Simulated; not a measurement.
A periodic structure is given below.

```
Mo Se
1.0
     3.32047    0.00000    0.00000
    -1.66023    2.87561    0.00000
     0.00000    0.00000   15.14394
Mo Se
2 4
Direct
  0.33333 0.66667 0.25000
  0.66667 0.33333 0.75000
  0.33333 0.66667 0.63981
  0.66667 0.33333 0.13981
  0.33333 0.66667 0.86019
  0.66667 0.33333 0.36019
```

Give a crystallographic description of this input.

Formula: MoSe₂. The symmetry is that of P6_3/mmc (No. 194), on a primitive hexagonal lattice. In terms of structure types, this is 2H molybdenite (MoS₂) type. Counting shared atoms by their share gives 2 Mo, 4 Se, or 6 atoms. About every Mo there are six Se in a trigonal prismatic arrangement at 2.54 Å. Se sits among three Mo in a trigonal pyramidal arrangement at 2.54 Å. Some metal-metal contacts may not be counted. The contacts within bonding distance build MoSe2 layers parallel to (001).

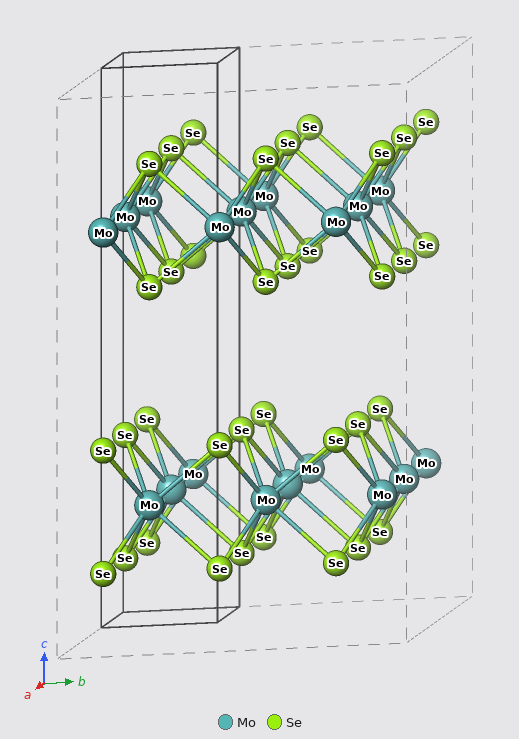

We look at a ball-and-stick model of the crystal slightly off an axis. Shown are 3×3×1 repeats of the conventional unit cell, one of them outlined in solid lines. Colours: molybdenum teal, selenium green.

The structure was taken from a structure as deposited in the Crystallography Open Database. Earlier steps of the study may have refined or changed the cell and positions. A calculation with the program used it as input.

Run time: the run behind this (6 atoms in its input, 2 SCF iterations) needed 16 s of wall time on one thread of Intel Xeon 6975P-C (Granite Rapids), with a peak memory of 0.83 GiB. Command: `dft run input.yaml --threads 1 --pin off --max-ram 2560MiB --backend cpu --events-out ev --progress --plain --runs-dir out`. The host was shared with other jobs. The program was a development build.
